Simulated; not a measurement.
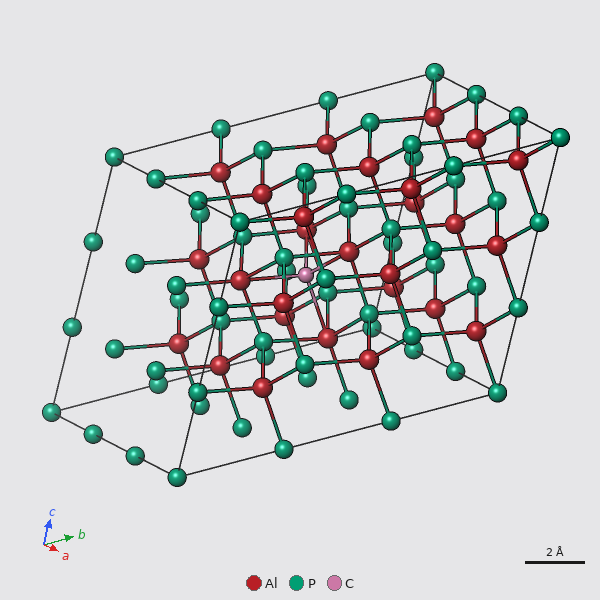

The structure above is drawn in ball-and-stick style and viewed slightly off an axis. One supercell is framed, with atoms on its boundary repeated. The host is AlP, in a cell of 54 sites, and the cell carries a charge of +2.

Identify the point defect.

An interstitial carbon atom. It is bonded to four Al in a tetrahedral arrangement at about 2.4 Å.

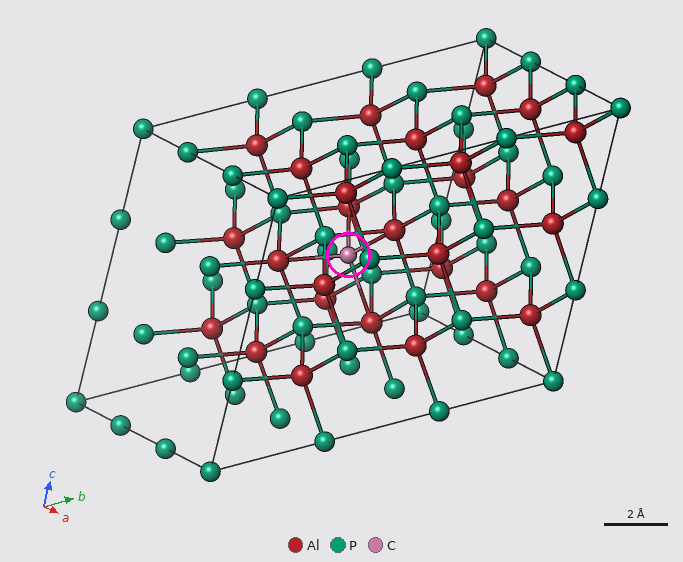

The same cell with a ring at the defect's site.

The atoms were relaxed in the host's cell with DFT PBE, scalar-relativistic, plane waves, PAW.

Timing: the PBE relaxation behind this (55 atoms in its input) needed 19 s on 4 threads of Arm Neoverse V2, with a peak memory of 1.1 GiB. The machine was shared, and the program was a development build.
